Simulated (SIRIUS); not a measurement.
# A series of single points on Au

System: Au (1 atom in the cell).
Method: Kohn-Sham DFT of a periodic cell, PBE, dojo-sr-pbe-0.4.1-standard, no spin polarisation (SIRIUS 7.10.0).

The 7 runs differ only in the geometry, by an even scaling of the cell at fixed fractional positions. The structure derives from an entry of the Crystallography Open Database.

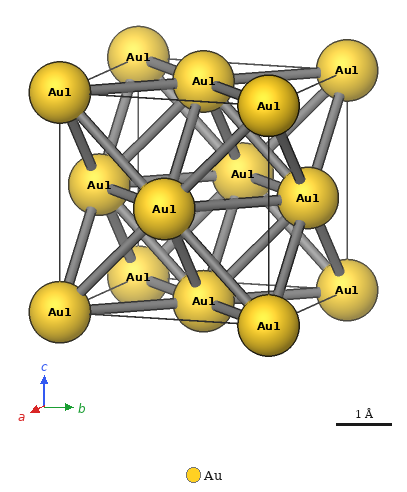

Figure 1. The structure of run 4 (ball-and-stick view of the cell 4 times as large as that of the calculation, set on its symmetry axes, seen slightly off an axis; atoms are numbered from 1 in the order of the input).

### Input of run 4
```
{
  "control": {
    "processing_unit": "cpu",
    "verbosity": 2,
    "num_bands_to_print": 17,
    "print_forces": true,
    "print_stress": true
  },
  "parameters": {
    "electronic_structure_method": "pseudopotential",
    "xc_functionals": ["XC_GGA_X_PBE", "XC_GGA_C_PBE"],
    "gk_cutoff": 8.8,
    "pw_cutoff": 17.6,
    "ngridk": [11, 11, 11],
    "shiftk": [0, 0, 0],
    "smearing": "fermi_dirac",
    "smearing_width": 0.0018374661,
    "num_bands": 17,
    "num_mag_dims": 0,
    "num_dft_iter": 100,
    "energy_tol": 1e-08,
    "density_tol": 1e-06
  },
  "iterative_solver": {
    "type": "davidson",
    "min_tolerance": 1e-10
  },
  "mixer": {
    "type": "anderson",
    "beta": 0.7,
    "max_history": 8
  },
  "settings": {
    "tol_ne": 1e-10
  },
  "unit_cell": {
    "lattice_vectors": [
      [0.0, 3.845592663613, 3.845592663613],
      [3.845592663613, 0.0, 3.845592663613],
      [3.845592663613, 3.845592663613, 0.0]
    ],
    "atom_coordinate_units": "lattice",
    "atom_types": ["Au"],
    "atom_files": {
      "Au": "Au.json"
    },
    "atoms": {
      "Au": [
        [0.0, 0.0, 0.0]
      ]
    }
  }
}
```

Command:
```bash
upf_to_json Au.upf
OMP_NUM_THREADS=1 sirius.scf --input=sirius.json --output=out.json --task=0
```

Lattice vectors (Å) and fractional positions of run 4:
```
   0.000000    2.035000    2.035000
   2.035000    0.000000    2.035000
   2.035000    2.035000    0.000000
Au  0.000000  0.000000  0.000000
```

Run 6 differs from it as follows:
```diff
-      [0.0, 3.845592663613, 3.845592663613],
-      [3.845592663613, 0.0, 3.845592663613],
-      [3.845592663613, 3.845592663613, 0.0]
+      [0.0, 3.896198370451, 3.896198370451],
+      [3.896198370451, 0.0, 3.896198370451],
+      [3.896198370451, 3.896198370451, 0.0]
```

### Results, with one run withheld

```tsv
run	volume per atom (Å³)	free energy per atom, from the lowest run given (meV)	pressure (GPa)
1	15.843	140.36	24.91
2	16.181	93.81	19.43
3	16.518	58.09	14.61
4	16.855	31.91	10.35
5	17.192	14.15	6.60
6	17.529	?	?
7	17.866	0.00	0.38
```

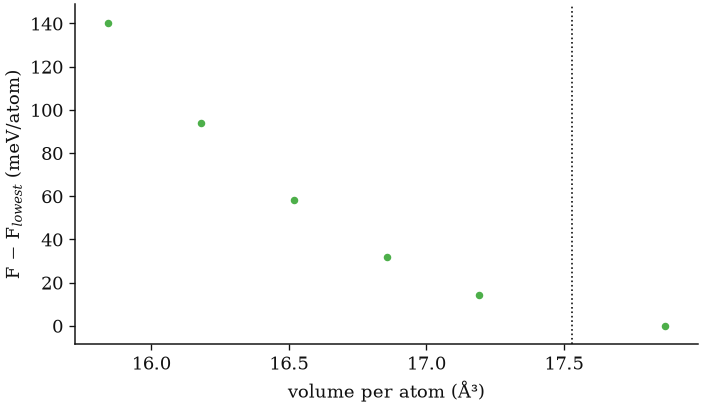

Figure 2. Free energy per atom of the runs given; the dotted line marks run 6.

Estimate the energy of run 6 from the others.

A cubic polynomial in V^(−2/3) (the Birch–Murnaghan form), fitted to the 6 runs given, misses them by at most 0.02 meV per atom. With x = V^(−2/3) − 0.15293 Å⁻², it reads F = 41.272 + 12280 x + 9.428e+05 x² + 4.4745e+06 x³ (meV per atom). At run 6 it gives 3.78 meV per atom, and the run itself gives 3.81. The slope of the fit gives a pressure −dF/dV of 3.30 GPa there, and the run prints 3.29 GPa. The fit has no minimum inside this range.

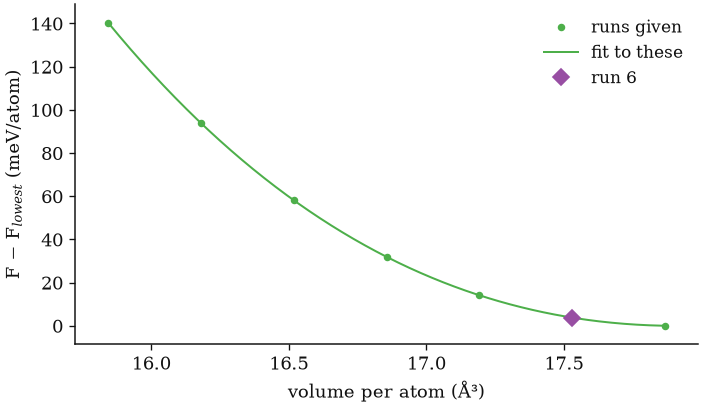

Figure 3. The fit and the withheld run.

### Some lines of the output (run 6)
```
[...]
[find] Total energy                   :    -148.19975208 (Ha),    -296.39950416 (Ry)
[find] Free energy (E-TS)             :    -148.19978779 (Ha),    -296.39957559 (Ry)
[find] Efermi                         :       0.73456681
[find] Total energy                   :    -148.19975221 (Ha),    -296.39950442 (Ry)
[find] Free energy (E-TS)             :    -148.19978789 (Ha),    -296.39957579 (Ry)
[find] Efermi                         :       0.73453068
[find] Free energy (E-TS)             :    -148.19978793 (Ha),    -296.39957585 (Ry)
[find] Efermi                         :       0.73454497
[find] Efermi                         :       0.73454566
[find] Efermi                         :       0.73454670
[find] Efermi                         :       0.73454660
[find] Efermi                         :       0.73454663
[find] Efermi                         :       0.73454668
[find] Efermi                         :       0.73454669
```

Notes: Spin–orbit coupling is left out, which matters for Au.

Timing: 7 timed runs behind this (PBE single point) took 22 to 37 s of wall time each (median 35 s), on one thread of Arm Neoverse V1. The hosts were shared, so the times are rough.
